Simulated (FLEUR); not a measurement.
System: InRh, space group Pm-3m (No. 221).

The given structure:
```
In Rh
1.0
     3.19600    0.00000    0.00000
     0.00000    3.19600    0.00000
     0.00000    0.00000    3.19600
In Rh
1 1
Direct
  0.50000 0.50000 0.50000
  0.00000 0.00000 0.00000
```

Computed with FLEUR MaX-R8.1 (later development tree): all-electron LAPW DFT, no spin polarisation; energies at scaled volumes of the given cell, shape and fractions fixed, counted from the fit's minimum, third-order Birch-Murnaghan fit. Level: SCAN.

| setting | value |
| --- | --- |
| k mesh | 8×8×8 |
| occupations | Fermi–Dirac |
| smearing width | 0.05 eV |
| potentials | all electron |
| program settings | basis FLAPW, kmax 4.39 1/bohr |

What does the calculation give for the energy against volume? The volume takes the values 15.34, 15.67, 16.32, 16.98, 17.30 Å³/atom.

A third-order Birch–Murnaghan fit gives V0 = 16.25 Å³/atom, B0 = 178 GPa and B′ = 5.3. The energy is 31.74 meV/atom at volume 15.34 Å³/atom and 33.01 meV/atom at 17.30 Å³/atom; the lowest computed point is at volume 16.32 Å³/atom (0.24 meV/atom), and no other minimum shows.

| volume (Å³/atom) | energy (meV/atom) |
| --- | --- |
| 15.34 | 31.74 |
| 15.67 | 12.39 |
| 16.32 | 0.24 |
| 16.98 | 16.23 |
| 17.30 | 33.01 |

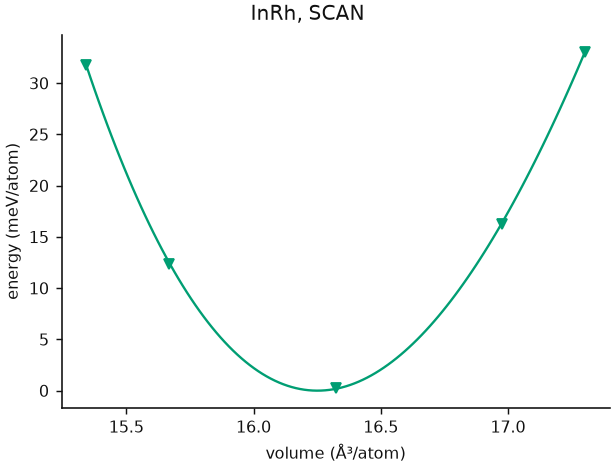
